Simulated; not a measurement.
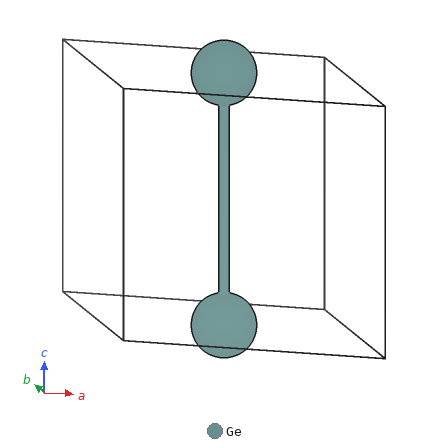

System: Ge, space group Cmmm (No. 65). The picture shows the cell.

Starting cell:
```
CELL_PARAMETERS angstrom
1.39715 -2.60052 0.00000
1.39715 2.60052 0.00000
0.00000 0.00000 2.69823
ATOMIC_POSITIONS crystal
Ge 0.50000 0.50000 0.00000
```

How it was computed, with an electronic-structure code: deformation of a crystal at fixed volume, lengths along the axis scaled against those across it, fractional coordinates fixed, by plane-wave density functional theory with PAW datasets, free energies less that of the undisturbed cell, pressure positive in compression; scalar-relativistic. Level: PBEsol, no spin polarisation.

- wave cutoff: 420 eV
- k mesh: 22×22×20
- occupations: Gaussian
- smearing width: 0.15 eV
- k shift: (0, 0, 0) (mesh steps)
- start: as given
- path: axial
- axis direction: (0, 0, 1) (Cartesian unit vector)

What does the calculation give for the energy change and pressure against relative axial ratio? The relative axial ratio takes the values 0.80, 0.85, 0.92, 0.96, 1.00, 1.05, 1.10, 1.20, 1.30.

The energy change is 360 meV/atom at relative axial ratio 0.80 and 316 meV/atom at 1.30; the lowest computed point is at relative axial ratio 1.00 (0 meV/atom). The pressure goes from 4.065 GPa at relative axial ratio 0.80 to 4.971 GPa at 1.30, not monotonically, with a low of −4.165 GPa at 1.00, and changes sign near 0.85 and 1.19.

```tsv
axial ratio relative to the start	energy change (meV/atom)	pressure (GPa)
0.80	360	4.065
0.85	181	-0.280
0.92	44	-3.139
0.96	10	-3.945
1.00	0	-4.165
1.05	15	-3.725
1.10	52	-2.720
1.20	167	0.461
1.30	316	4.971
```

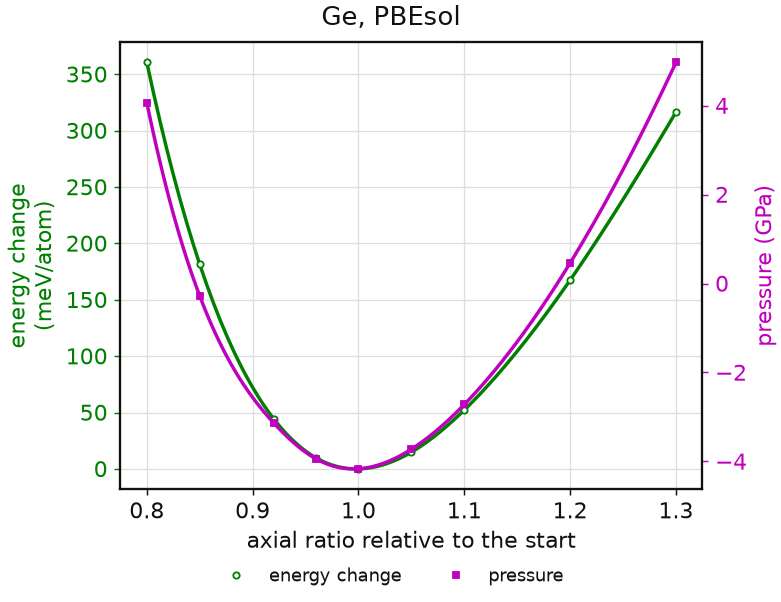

Note: reference crystal is not relaxed; the atomic fractions, and in a volume scan the shape, are frozen while scaling, which makes layered, chain and framework solids too stiff.

Time and hardware: 9 of the runs behind this (PBEsol single point) took 17 to 27 s of wall time each (median 18 s), on one thread of Arm Neoverse V1. Launch command: `dft run input.yaml --threads 1 --pin off --max-ram 2560MiB --backend cpu --events-out ev --progress --plain --runs-dir out`. The hosts were shared, and the program was a development build.
